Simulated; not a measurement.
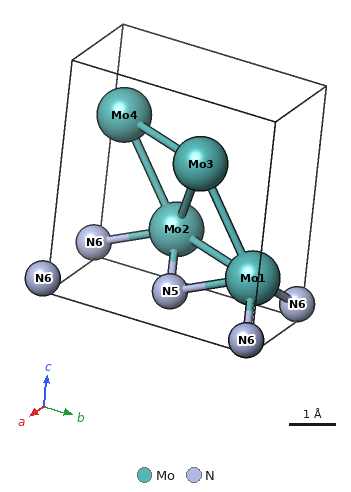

Fig. 1: The starting structure (ball-and-stick view of the cell of the calculation, seen slightly off an axis; atoms are numbered from 1 in the order of the input). An atom can appear more than once, as a periodic image.

## Run report: Mo2N, geometry relaxation (part 1 of 2)

- system: Mo2N (P1, 6 atoms in the cell)
- method: DFT PBEsol, scalar-relativistic, plane waves, PAW, no spin polarisation

The structure derives from a Materials Project entry. It belongs to a series of runs on one base structure; here: all N atoms moved 0.5 A in one direction; relaxed back. Figures and captions count atoms from 1; the log counts them from 0 in places.

Output:
```
Engine: dft, aarch64-unknown-linux-gnu
Pseudopotentials: kind: paw
Pseudopotential: Mo, paw, valence charge 14, recommended cutoff 420 eV (normal), Mo.paw
Pseudopotential: N, paw, valence charge 5, recommended cutoff 420 eV (normal), N.paw
Functional definition: PBEsol
  exchange = pbesol_x
  correlation = pbesol_c
Crystal: 6 atoms, lattice volume = 70.467 Å³
Basis set: ecut = 420 eV, 1361 PW (Γ), exchange–correlation on 40×72×72 points (8 copies of the dense FFT grid, shifted against one another)
Bands: 40, of which v1, the nominal top of the filled ones, is band 33 counted from 1 (32 counted from 0)
Symmetry: 2 space group operations
Space group: P1 (ITA 1), of the structure as read, at distance tolerance 4.1e-5 Å
k-points: 580 of 1152 (time reversal used)
Non-local potential: Mo, projectors of the file, l = 0: 3, l = 1: 2, l = 2: 2, l = 3: 1
Non-local potential: N, projectors of the file, l = 0: 2, l = 1: 2, l = 2: 1
PAW form: soft (Blöchl's): semilocal exchange-correlation on the pseudo side does not see the compensation charge
PAW frozen core: Mo, regenerated for the run's functional, and the local potential with it (the file was generated under x = pbe(κ = 0.804, μ = 0.2195149727645171), c = pbe(β = 0.06672455060314922))
PAW frozen core: N, regenerated for the run's functional, and the local potential with it (the file was generated under x = pbe(κ = 0.804, μ = 0.2195149727645171), c = pbe(β = 0.06672455060314922))
PAW one-centre angular grid: Mo, 590 points (default); XC on 64 Gauss nodes
PAW one-centre angular grid: N, 110 points (default); XC on 64 Gauss nodes
Initial density: superposition of atomic densities (neutral atoms: chi_scale 0, normalization atom), corrected by the library's trained network
Initial wavefunctions: pseudopotential atomic-orbital guess
Functional: x = pbesol(κ = 0.804, μ = 0.12345679012345678), c = pbesol(β = 0.046)
SCF iter   1: F=—  HF=-20345.093823 eV  |F-HF|=—  |Δ(HF+E_count)|=         —  Δρ=1.89e-2  dr2=2.08e-1  ethr=1.77e-3  ⟨swp⟩=5.1  Hψ=83784  notcnv=0
preconditioner: auto → Kerker (q_TF=auto, 2.699 Å⁻¹)  [metal: Δε(μ)=0.000 eV  Ē_g=7.229 eV  σ=0.150 eV  W_gap=0.00  n_scr=28 (ndim 8)  ℏωp=25.8 eV  f_vac=0.000  D(μ)=3.73/eV (n_scr^D=40)]
SCF iter   2: F=—  HF=-20345.058808 eV  |F-HF|=—  |Δ(HF+E_count)|=   3.50e-2  Δρ=7.89e-3  dr2=3.27e-2  ethr=3.16e-4  ⟨swp⟩=1.0  Hψ=27840  notcnv=0  defer=6
SCF iter   3: F=—  HF=-20345.052888 eV  |F-HF|=—  |Δ(HF+E_count)|=   5.92e-3  Δρ=1.71e-3  dr2=1.33e-3  ethr=4.96e-5  ⟨swp⟩=2.0  Hψ=31098  notcnv=0  defer=6
SCF iter   4: F=—  HF=-20345.052702 eV  |F-HF|=—  |Δ(HF+E_count)|=   1.86e-4  Δρ=2.82e-4  dr2=4.20e-5  ethr=2.01e-6  ⟨swp⟩=2.0  Hψ=31408  notcnv=0  defer=6
SCF iter   5: F=—  HF=-20345.052736 eV  |F-HF|=—  |Δ(HF+E_count)|=   3.46e-5  Δρ=5.30e-5  dr2=1.52e-6  ethr=6.37e-8  ⟨swp⟩=2.1  Hψ=33450  notcnv=0  defer=14
SCF iter   6: F=-20345.052736 eV  HF=-20345.052736 eV  |F-HF|=1.85e-8  |Δ(HF+E_count)|=   1.42e-7  Δρ=8.24e-6  dr2=4.26e-8  ethr=1.52e-10  ⟨swp⟩=9.2  Hψ=95635  notcnv=0
SCF 1 converged in 6 iterations: F = -20345.052736 eV  dr2 = 4.26e-8
  greatest PAW one-centre occupation: 0.999 electrons in one spin orbital (limit 2), on the Mo atom at site 1 (counted from 0), in its partial waves of l = 0
relax step   1: F+E_penalty+E_count = -20345.05273620 eV  Δ(F+E_penalty+E_count) = +0.000e0 eV  max|allowed force component| = 7.597e0 eV/Å  Δτ_max = 0.0000 Å  P = +30.361 GPa  Ω = 70.467 Å³  (6 SCF iters, dr2 threshold 1.00e-7 eV, accepted)
Crystal: 6 atoms, lattice volume = 73.738 Å³
Basis set: ecut = 420 eV, 1431 PW (Γ), exchange–correlation on 40×72×72 points (8 copies of the dense FFT grid, shifted against one another)
Initial density: handed on by an earlier stage of this run
Initial wavefunctions: those handed on with the density
iter 1 solved again at ethr=2.88e-4 eV; its pass at ethr=3.10e-3 eV (dr2=1.90e-1 eV) is discarded
SCF iter   1: F=—  HF=-20347.383206 eV  |F-HF|=—  |Δ(HF+E_count)|=         —  Δρ=1.83e-2  dr2=1.91e-1  ethr=2.88e-4  ⟨swp⟩=1.0  Hψ=133009  notcnv=0
preconditioner: auto → Kerker (q_TF=auto, 2.678 Å⁻¹)  [metal: Δε(μ)=0.001 eV  Ē_g=7.045 eV  σ=0.150 eV  W_gap=0.00  n_scr=26 (ndim 8)  ℏωp=25.2 eV  f_vac=0.000  D(μ)=3.77/eV (n_scr^D=40)]
SCF iter   2: F=—  HF=-20347.349943 eV  |F-HF|=—  |Δ(HF+E_count)|=   3.33e-2  Δρ=1.03e-2  dr2=7.24e-2  ethr=2.88e-4  ⟨swp⟩=1.0  Hψ=23200  notcnv=0
SCF iter   3: F=—  HF=-20347.329419 eV  |F-HF|=—  |Δ(HF+E_count)|=   2.05e-2  Δρ=1.42e-3  dr2=2.82e-3  ethr=1.10e-4  ⟨swp⟩=2.0  Hψ=32979  notcnv=0
SCF iter   4: F=—  HF=-20347.328793 eV  |F-HF|=—  |Δ(HF+E_count)|=   6.26e-4  Δρ=3.37e-4  dr2=1.89e-4  ethr=4.27e-6  ⟨swp⟩=2.0  Hψ=31971  notcnv=0
SCF iter   5: F=—  HF=-20347.328783 eV  |F-HF|=—  |Δ(HF+E_count)|=   1.05e-5  Δρ=1.04e-4  dr2=6.79e-6  ethr=2.86e-7  ⟨swp⟩=2.0  Hψ=32241  notcnv=0
SCF iter   6: F=-20347.328781 eV  HF=-20347.328781 eV  |F-HF|=2.35e-7  |Δ(HF+E_count)|=   1.67e-6  Δρ=2.13e-5  dr2=3.89e-7  ethr=9.09e-10  ⟨swp⟩=7.0  Hψ=94997  notcnv=0
SCF 2 converged in 6 iterations: F = -20347.328781 eV  dr2 = 3.89e-7
relax step   2: F+E_penalty+E_count = -20347.32878067 eV  Δ(F+E_penalty+E_count) = -2.276e0 eV  max|allowed force component| = 3.943e0 eV/Å  Δτ_max = 0.0929 Å  P = +0.954 GPa  Ω = 73.738 Å³  energy of the carried Pulay correction = -5.362e-3 eV  (6 SCF iters, dr2 threshold 6.00e-7 eV, accepted)
Crystal: 6 atoms, lattice volume = 70.112 Å³
Basis set: ecut = 420 eV, 1355 PW (Γ), exchange–correlation on 40×72×72 points (8 copies of the dense FFT grid, shifted against one another)
iter 1 solved again at ethr=3.00e-4 eV; its pass at ethr=3.10e-3 eV (dr2=1.98e-1 eV) is discarded
SCF iter   1: F=—  HF=-20348.640610 eV  |F-HF|=—  |Δ(HF+E_count)|=         —  Δρ=2.07e-2  dr2=1.99e-1  ethr=3.00e-4  ⟨swp⟩=1.0  Hψ=133149  notcnv=0
preconditioner: auto → Kerker (q_TF=auto, 2.701 Å⁻¹)  [metal: Δε(μ)=0.005 eV  Ē_g=7.335 eV  σ=0.150 eV  W_gap=0.02  n_scr=24 (ndim 8)  ℏωp=25.9 eV  f_vac=0.000  D(μ)=3.32/eV (n_scr^D=32)]
SCF iter   2: F=—  HF=-20348.604836 eV  |F-HF|=—  |Δ(HF+E_count)|=   3.58e-2  Δρ=1.14e-2  dr2=6.03e-2  ethr=3.00e-4  ⟨swp⟩=1.0  Hψ=23200  notcnv=0
SCF iter   3: F=—  HF=-20348.588398 eV  |F-HF|=—  |Δ(HF+E_count)|=   1.64e-2  Δρ=2.06e-3  dr2=2.39e-3  ethr=9.13e-5  ⟨swp⟩=2.0  Hψ=30570  notcnv=0
SCF iter   4: F=—  HF=-20348.587805 eV  |F-HF|=—  |Δ(HF+E_count)|=   5.93e-4  Δρ=4.48e-4  dr2=1.49e-4  ethr=3.62e-6  ⟨swp⟩=2.0  Hψ=32524  notcnv=0
SCF iter   5: F=—  HF=-20348.587788 eV  |F-HF|=—  |Δ(HF+E_count)|=   1.66e-5  Δρ=1.02e-4  dr2=1.19e-5  ethr=2.25e-7  ⟨swp⟩=2.0  Hψ=28218  notcnv=0
SCF iter   6: F=-20348.587785 eV  HF=-20348.587786 eV  |F-HF|=3.88e-7  |Δ(HF+E_count)|=   2.84e-6  Δρ=2.09e-5  dr2=5.23e-7  ethr=9.09e-10  ⟨swp⟩=4.6  Hψ=105994  notcnv=0
SCF 3 converged in 6 iterations: F = -20348.587785 eV  dr2 = 5.23e-7
relax step   3: F+E_penalty+E_count = -20348.58778520 eV  Δ(F+E_penalty+E_count) = -1.259e0 eV  max|allowed force component| = 1.330e0 eV/Å  Δτ_max = 0.1394 Å  P = +6.480 GPa  Ω = 70.112 Å³  energy of the carried Pulay correction = +5.967e-4 eV  (6 SCF iters, dr2 threshold 6.00e-7 eV, accepted)
Crystal: 6 atoms, lattice volume = 70.790 Å³
Basis set: ecut = 420 eV, 1385 PW (Γ), exchange–correlation on 40×72×72 points (8 copies of the dense FFT grid, shifted against one another)
iter 1 solved again at ethr=2.65e-4 eV; its pass at ethr=3.10e-3 eV (dr2=1.75e-1 eV) is discarded
SCF iter   1: F=—  HF=-20349.087509 eV  |F-HF|=—  |Δ(HF+E_count)|=         —  Δρ=1.76e-2  dr2=1.77e-1  ethr=2.65e-4  ⟨swp⟩=1.0  Hψ=135854  notcnv=0
preconditioner: auto → Kerker (q_TF=auto, 2.697 Å⁻¹)  [metal: Δε(μ)=0.004 eV  Ē_g=7.115 eV  σ=0.150 eV  W_gap=0.01  n_scr=28 (ndim 8)  ℏωp=25.7 eV  f_vac=0.000  D(μ)=3.37/eV (n_scr^D=32)]
SCF iter   2: F=—  HF=-20349.054056 eV  |F-HF|=—  |Δ(HF+E_count)|=   3.35e-2  Δρ=9.98e-3  dr2=5.90e-2  ethr=2.65e-4  ⟨swp⟩=1.0  Hψ=23200  notcnv=0
SCF iter   3: F=—  HF=-20349.036126 eV  |F-HF|=—  |Δ(HF+E_count)|=   1.79e-2  Δρ=1.54e-3  dr2=2.43e-3  ethr=8.94e-5  ⟨swp⟩=2.0  Hψ=32303  notcnv=0
SCF iter   4: F=—  HF=-20349.035691 eV  |F-HF|=—  |Δ(HF+E_count)|=   4.35e-4  Δρ=4.79e-4  dr2=1.75e-4  ethr=3.69e-6  ⟨swp⟩=2.0  Hψ=30930  notcnv=0
SCF iter   5: F=—  HF=-20349.035695 eV  |F-HF|=—  |Δ(HF+E_count)|=   4.15e-6  Δρ=8.95e-5  dr2=1.12e-5  ethr=2.65e-7  ⟨swp⟩=2.0  Hψ=33059  notcnv=0
SCF iter   6: F=—  HF=-20349.035693 eV  |F-HF|=—  |Δ(HF+E_count)|=   2.29e-6  Δρ=2.25e-5  dr2=7.26e-7  ethr=1.69e-8  ⟨swp⟩=2.0  Hψ=31496  notcnv=0
SCF iter   7: F=-20349.035693 eV  HF=-20349.035693 eV  |F-HF|=7.39e-9  |Δ(HF+E_count)|=   1.35e-7  Δρ=4.07e-6  dr2=1.29e-8  ethr=9.09e-10  ⟨swp⟩=5.6  Hψ=87548  notcnv=0
SCF 4 converged in 7 iterations: F = -20349.035693 eV  dr2 = 1.29e-8
relax step   4: F+E_penalty+E_count = -20349.03569296 eV  Δ(F+E_penalty+E_count) = -4.479e-1 eV  max|allowed force component| = 2.783e-1 eV/Å  Δτ_max = 0.1010 Å  P = -1.590 GPa  Ω = 70.790 Å³  energy of the carried Pulay correction = -5.415e-4 eV  (7 SCF iters, dr2 threshold 6.00e-7 eV, accepted)
Crystal: 6 atoms, lattice volume = 70.535 Å³
Basis set: ecut = 420 eV, 1365 PW (Γ), exchange–correlation on 40×72×72 points (8 copies of the dense FFT grid, shifted against one another)
iter 1 solved again at ethr=2.44e-5 eV; its pass at ethr=3.10e-3 eV (dr2=1.61e-2 eV) is discarded
SCF iter   1: F=—  HF=-20349.085527 eV  |F-HF|=—  |Δ(HF+E_count)|=         —  Δρ=6.29e-3  dr2=1.68e-2  ethr=2.44e-5  ⟨swp⟩=1.8  Hψ=118570  notcnv=0
preconditioner: auto → Kerker (q_TF=auto, 2.698 Å⁻¹)  [metal: Δε(μ)=0.002 eV  Ē_g=7.193 eV  σ=0.150 eV  W_gap=0.01  n_scr=28 (ndim 8)  ℏωp=25.8 eV  f_vac=0.000  D(μ)=3.47/eV (n_scr^D=32)]
SCF iter   2: F=—  HF=-20349.082376 eV  |F-HF|=—  |Δ(HF+E_count)|=   3.15e-3  Δρ=3.57e-3  dr2=5.45e-3  ethr=2.44e-5  ⟨swp⟩=1.1  Hψ=23269  notcnv=0
SCF iter   3: F=—  HF=-20349.080756 eV  |F-HF|=—  |Δ(HF+E_count)|=   1.62e-3  Δρ=5.55e-4  dr2=1.96e-4  ethr=8.26e-6  ⟨swp⟩=2.4  Hψ=34253  notcnv=0
SCF iter   4: F=—  HF=-20349.080777 eV  |F-HF|=—  |Δ(HF+E_count)|=   2.02e-5  Δρ=1.58e-4  dr2=1.09e-5  ethr=2.97e-7  ⟨swp⟩=2.0  Hψ=31199  notcnv=0
iter 5 did not close the SCF: its close was put off for the readings that it lacked (scf_convergence_deferred on its scf_iter line)
SCF iter   5: F=-20349.080775 eV  HF=-20349.080776 eV  |F-HF|=1.72e-7  |Δ(HF+E_count)|=   9.23e-7  Δρ=2.51e-5  dr2=3.66e-7  ethr=1.66e-8  ⟨swp⟩=2.3  Hψ=31727  notcnv=0
SCF iter   6: F=-20349.080776 eV  HF=-20349.080776 eV  |F-HF|=2.88e-8  |Δ(HF+E_count)|=   6.05e-8  Δρ=5.13e-6  dr2=3.62e-8  ethr=5.55e-10  ⟨swp⟩=2.8  Hψ=83189  notcnv=0
the search or the solves at the SCF's close seem to have found levels that the self-consistency loop had missed (the run counts 1). By its estimate they hold under 1e-12 electrons; where the run keeps them, the occupations were computed again with them
SCF 5 converged in 6 iterations: F = -20349.080776 eV  dr2 = 3.62e-8
relax step   5: F+E_penalty+E_count = -20349.08077554 eV  Δ(F+E_penalty+E_count) = -4.508e-2 eV  max|allowed force component| = 2.806e-2 eV/Å  Δτ_max = 0.0340 Å  P = -0.271 GPa  Ω = 70.535 Å³  energy of the carried Pulay correction = -1.135e-4 eV  (6 SCF iters, dr2 threshold 6.00e-7 eV, accepted)
Crystal: 6 atoms, lattice volume = 70.456 Å³
iter 1 solved again at ethr=7.02e-7 eV; its pass at ethr=3.10e-3 eV (dr2=4.63e-4 eV) is discarded
SCF iter   1: F=—  HF=-20349.082180 eV  |F-HF|=—  |Δ(HF+E_count)|=         —  Δρ=1.24e-3  dr2=5.02e-4  ethr=7.02e-7  ⟨swp⟩=3.0  Hψ=113605  notcnv=0
preconditioner: auto → Kerker (q_TF=auto, 2.699 Å⁻¹)  [metal: Δε(μ)=0.003 eV  Ē_g=7.191 eV  σ=0.150 eV  W_gap=0.01  n_scr=28 (ndim 8)  ℏωp=25.8 eV  f_vac=0.000  D(μ)=3.49/eV (n_scr^D=32)]
SCF iter   2: F=—  HF=-20349.082170 eV  |F-HF|=—  |Δ(HF+E_count)|=   9.70e-6  Δρ=7.23e-4  dr2=1.86e-4  ethr=7.02e-7  ⟨swp⟩=1.0  Hψ=23200  notcnv=0
SCF iter   3: F=—  HF=-20349.082124 eV  |F-HF|=—  |Δ(HF+E_count)|=   4.57e-5  Δρ=7.05e-5  dr2=4.11e-6  ethr=2.82e-7  ⟨swp⟩=2.8  Hψ=38969  notcnv=0
iter 4 did not close the SCF: its close was put off for the readings that it lacked (scf_convergence_deferred on its scf_iter line)
SCF iter   4: F=-20349.082124 eV  HF=-20349.082124 eV  |F-HF|=1.52e-7  |Δ(HF+E_count)|=   6.57e-7  Δρ=2.21e-5  dr2=2.72e-7  ethr=6.23e-9  ⟨swp⟩=2.0  Hψ=31338  notcnv=0
iter 5 did not close the SCF: its close was put off for the readings that it lacked (scf_convergence_deferred on its scf_iter line)
SCF iter   5: F=-20349.082124 eV  HF=-20349.082124 eV  |F-HF|=1.78e-8  |Δ(HF+E_count)|=   5.32e-8  Δρ=4.23e-6  dr2=2.38e-8  ethr=4.12e-10  ⟨swp⟩=2.0  Hψ=33143  notcnv=0
SCF iter   6: F=-20349.082124 eV  HF=-20349.082124 eV  |F-HF|=1.86e-9  |Δ(HF+E_count)|=   4.38e-9  Δρ=1.23e-6  dr2=2.28e-9  ethr=3.60e-11  ⟨swp⟩=2.1  Hψ=61985  notcnv=0
the search or the solves at the SCF's close seem to have found levels that the self-consistency loop had missed (the run counts 2). By its estimate they hold under 1e-12 electrons; where the run keeps them, the occupations were computed again with them
SCF 6 converged in 6 iterations: F = -20349.082124 eV  dr2 = 2.28e-9
  greatest PAW one-centre occupation: 0.999 electrons in one spin orbital (limit 2), on the Mo atom at site 3 (counted from 0), in its partial waves of l = 0
relax step   6: F+E_penalty+E_count = -20349.08212378 eV  Δ(F+E_penalty+E_count) = -1.348e-3 eV  max|allowed force component| = 9.780e-3 eV/Å  Δτ_max = 0.0047 Å  P = +0.054 GPa  Ω = 70.456 Å³  energy of the carried Pulay correction = +1.874e-5 eV  (6 SCF iters, dr2 threshold 6.00e-7 eV, accepted)
Crystal: 6 atoms, lattice volume = 70.469 Å³
iter 1 solved again at ethr=2.20e-7 eV; its pass at ethr=3.10e-3 eV (dr2=1.45e-4 eV) is discarded
SCF iter   1: F=—  HF=-20349.082277 eV  |F-HF|=—  |Δ(HF+E_count)|=         —  Δρ=7.24e-4  dr2=1.64e-4  ethr=2.20e-7  ⟨swp⟩=3.0  Hψ=111151  notcnv=0
preconditioner: auto → Kerker (q_TF=auto, 2.699 Å⁻¹)  [metal: Δε(μ)=0.003 eV  Ē_g=7.192 eV  σ=0.150 eV  W_gap=0.01  n_scr=28 (ndim 8)  ℏωp=25.8 eV  f_vac=0.000  D(μ)=3.49/eV (n_scr^D=32)]
SCF iter   2: F=—  HF=-20349.082315 eV  |F-HF|=—  |Δ(HF+E_count)|=   3.85e-5  Δρ=4.20e-4  dr2=5.91e-5  ethr=2.20e-7  ⟨swp⟩=1.0  Hψ=23200  notcnv=0
SCF iter   3: F=—  HF=-20349.082301 eV  |F-HF|=—  |Δ(HF+E_count)|=   1.45e-5  Δρ=3.81e-5  dr2=8.38e-7  ethr=8.96e-8  ⟨swp⟩=2.8  Hψ=38662  notcnv=0
iter 4 did not close the SCF: its close was put off for the readings that it lacked (scf_convergence_deferred on its scf_iter line)
SCF iter   4: F=-20349.082301 eV  HF=-20349.082301 eV  |F-HF|=1.26e-8  |Δ(HF+E_count)|=   1.38e-7  Δρ=1.06e-5  dr2=3.84e-8  ethr=1.27e-9  ⟨swp⟩=2.2  Hψ=34521  notcnv=0
iter 5 did not close the SCF: its close was put off for the readings that it lacked (scf_convergence_deferred on its scf_iter line)
SCF iter   5: F=-20349.082301 eV  HF=-20349.082301 eV  |F-HF|=1.79e-9  |Δ(HF+E_count)|=   2.11e-9  Δρ=1.92e-6  dr2=2.85e-9  ethr=5.82e-11  ⟨swp⟩=2.0  Hψ=32874  notcnv=0
SCF iter   6: F=-20349.082301 eV  HF=-20349.082301 eV  |F-HF|=1.93e-10  |Δ(HF+E_count)|=  3.46e-10  Δρ=4.42e-7  dr2=2.65e-10  ethr=4.32e-12  ⟨swp⟩=1.1  Hψ=59324  notcnv=0
SCF 7 converged in 6 iterations: F = -20349.082301 eV  dr2 = 2.65e-10
relax step   7: F+E_penalty+E_count = -20349.08230079 eV  Δ(F+E_penalty+E_count) = -1.770e-4 eV  max|allowed force component| = 1.223e-3 eV/Å  Δτ_max = 0.0031 Å  P = +0.008 GPa  Ω = 70.469 Å³  energy of the carried Pulay correction = -3.338e-6 eV  (6 SCF iters, dr2 threshold 3.09e-7 eV, accepted)
Initial wavefunctions: pseudopotential atomic-orbital guess (no wavefunctions were taken with the density)
iter 1 solved again at ethr=3.18e-8 eV; its pass at ethr=3.10e-3 eV (dr2=2.10e-5 eV) is discarded
SCF iter   1: F=—  HF=-20349.082234 eV  |F-HF|=—  |Δ(HF+E_count)|=         —  Δρ=2.45e-5  dr2=9.50e-9  ethr=3.18e-8  ⟨swp⟩=3.3  Hψ=149492  notcnv=0
preconditioner: auto → Kerker (q_TF=auto, 2.699 Å⁻¹)  [metal: Δε(μ)=0.002 eV  Ē_g=7.192 eV  σ=0.150 eV  W_gap=0.01  n_scr=28 (ndim 8)  ℏωp=25.8 eV  f_vac=0.000  D(μ)=3.49/eV (n_scr^D=32)]
SCF iter   2: F=—  HF=-20349.082302 eV  |F-HF|=—  |Δ(HF+E_count)|=   6.73e-5  Δρ=1.25e-5  dr2=2.65e-9  ethr=1.44e-11  ⟨swp⟩=2.5  Hψ=41305  notcnv=0
iter 3 did not close the SCF: its close was put off for the readings that it lacked (scf_convergence_deferred on its scf_iter line)
SCF iter   3: F=-20349.082302 eV  HF=-20349.082302 eV  |F-HF|=4.73e-11  |Δ(HF+E_count)|=   3.76e-8  Δρ=8.25e-7  dr2=1.70e-10  ethr=4.02e-12  ⟨swp⟩=2.0  Hψ=26006  notcnv=0
iter 4 did not close the SCF: its close was put off for the readings that it lacked (scf_convergence_deferred on its scf_iter line)
SCF iter   4: F=-20349.082302 eV  HF=-20349.082302 eV  |F-HF|=3.64e-12  |Δ(HF+E_count)|=  4.73e-11  Δρ=1.82e-7  dr2=1.66e-11  ethr=1.00e-12  ⟨swp⟩=1.1  Hψ=23290  notcnv=0
iter 5 did not close the SCF: its close was put off for the readings that it lacked (scf_convergence_deferred on its scf_iter line)
SCF iter   5: F=-20349.082302 eV  HF=-20349.082302 eV  |F-HF|=0.00e0  |Δ(HF+E_count)|=    0.00e0  Δρ=3.32e-8  dr2=9.32e-13  ethr=1.00e-12  ⟨swp⟩=1.0  Hψ=23200  notcnv=0
iter 6 did not close the SCF: its close was put off for the readings that it lacked (scf_convergence_deferred on its scf_iter line)
SCF iter   6: F=-20349.082302 eV  HF=-20349.082302 eV  |F-HF|=7.28e-12  |Δ(HF+E_count)|=    0.00e0  Δρ=3.88e-8  dr2=8.79e-13  ethr=1.00e-12  ⟨swp⟩=1.0  Hψ=23200  notcnv=0
SCF iter   7: F=-20349.082302 eV  HF=-20349.082302 eV  |F-HF|=3.64e-12  |Δ(HF+E_count)|=  3.64e-12  Δρ=1.45e-8  dr2=6.26e-14  ethr=1.00e-12  ⟨swp⟩=2.0  Hψ=49983  notcnv=0
SCF 8 converged in 7 iterations: F = -20349.082302 eV  dr2 = 6.26e-14
relax step   8: F+E_penalty+E_count = -20349.08230184 eV  Δ(F+E_penalty+E_count) = -1.044e-6 eV  max|allowed force component| = 1.229e-3 eV/Å  Δτ_max = 0.0000 Å  P = +0.015 GPa  Ω = 70.469 Å³  stress off target by 4.11e-2 GPa  SCF on the basis re-selected at this cell (its energy is not comparable with the rows above)  (7 SCF iters)
```

Cost: the PBEsol cell relaxation behind this (6 atoms in its input) took 8.5 min of wall time on 2 threads of Arm Neoverse V2, with a peak memory of 1.3 GiB. Command: `dft run input.yaml --threads 2 --pin off --max-ram 5120MiB --backend cpu --events-out ev --progress --plain --runs-dir out`. The host was shared, so the time is rough. The program was a development build.
